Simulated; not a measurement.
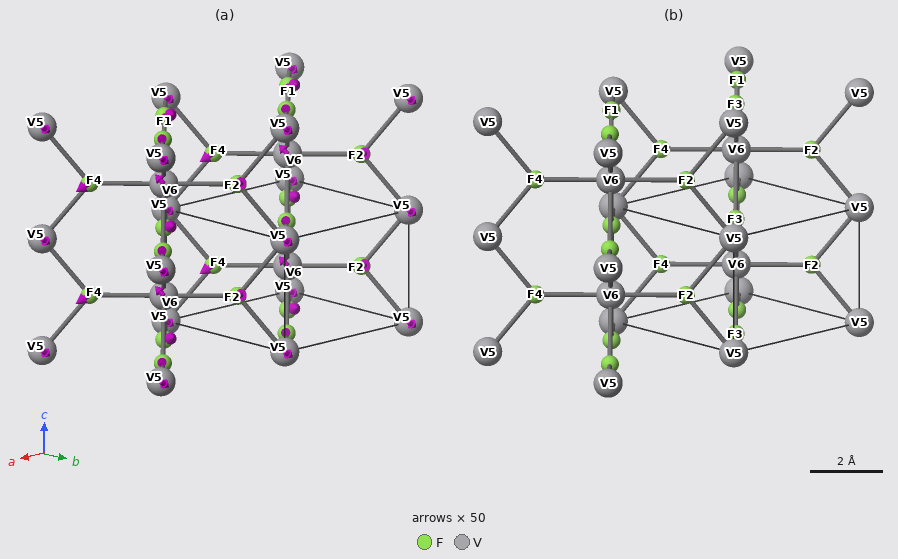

The structure of solid VF2 (set up in P4_2/mnm) before (left) and after (right) a relaxation, at one scale. The purple arrows give the displacements (the part carried along by the change of the cell is left out), magnified 50 times.

A ball-and-stick model of the cell of the calculation, repeated 2 × 1 × 2 with one cell outlined, seen from a free direction.

The start goes back to a measured structure.

All numbers below come from DFT, PAW plane waves, PBE+U.

The input:
```yaml
crystal:
  lattice:
    - [4.76859135, 0.0, 0.0]
    - [0.0, 4.76859135, 0.0]
    - [0.0, 0.0, 3.21182449]
  atoms:
    - { symbol: F, position: [0.305, 0.305, 0.0] }
    - { symbol: F, position: [0.195, 0.805, 0.5] }
    - { symbol: F, position: [0.695, 0.695, 0.0] }
    - { symbol: F, position: [0.805, 0.195, 0.5] }
    - { symbol: V, position: [0.0, 0.0, 0.0] }
    - { symbol: V, position: [0.5, 0.5, 0.5] }
  symmetry: { detect: false, time_reversal: true }
kpoints:
  mp_grid: { grid: [5, 5, 7], shift: [0, 0, 0] }
magnetization:
  spin_polarized: true
scf:
  occupations: { method: fermi_dirac, width: 0.1463 }
  lower_state_search: "off"
hamiltonian:
  pseudopotentials: { kind: paw }
  xc: pbe
  hubbard:
    projectors: all-electron-ortho-atomic
    sites: [{ species: V, l: d, u_eff: 5.88 }]
basis:
  ecutwfc: 420
  fft_grid_basis: typed
relax:
  max_steps: 40
  cell: { p_target: 5.0 }
output:
  forces: true
  stress: true
  eigenvalues: true
  bader: true
  populations: true
  elf: true
  write_potential: true
  volumetric_format: npy
  dos:
    e_range: [-12, 8]
    de: 0.05
    projected: { site_lists: { F: [F], V: [V] } }
checkpoint:
  read: saved_state
```

Run as
```bash
dft run input.yaml --threads 2 --pin off --max-ram 4096MiB --backend cpu --events-out ev --progress --plain --runs-dir out
```

Question: Summarise the run.

Answer: After 5 accepted moves (7 points after the start) the energy has fallen by 38.4 meV per atom. With the target pressure of 5 GPa, the enthalpy E + pV changes by −16.2 meV per atom. The largest force component goes from 0.15 to 0.0016 eV/Å. The pressure goes from 12.13 to 5.01 GPa. At 2 points the geometry stayed and the basis and grid were re-selected for the new cell (energy shift of 3.8 meV per atom at most each time). The atom that moves furthest relative to the cell is F1 (0.019 Å along [1 2 1]). Largest moves by element: F 0.019 Å, V 0.007 Å. Cell: a 4.769 → 4.840 Å (+1.5 %), b 4.769 → 4.835 Å (+1.4 %), c 3.212 → 3.303 Å (+2.8 %). Volume +5.8 %. Near-neighbour distances that change, for instance: F1–V5 2.044 → 2.093 Å, F2–V5 2.074 → 2.119 Å, F2–V6 2.054 → 2.093 Å, F1–V6 2.084 → 2.119 Å. The space group (tolerance 0.01 Å) goes from P1 (No. 1) to P4_2/mnm (No. 136). The program noted that the start was displaced slightly to test its symmetry.

Cost: the run behind this (6 atoms in its input) took 5.1 min (wall time) on 2 threads of Arm Neoverse V1. The host was shared, so the time is rough. The program was a development build.
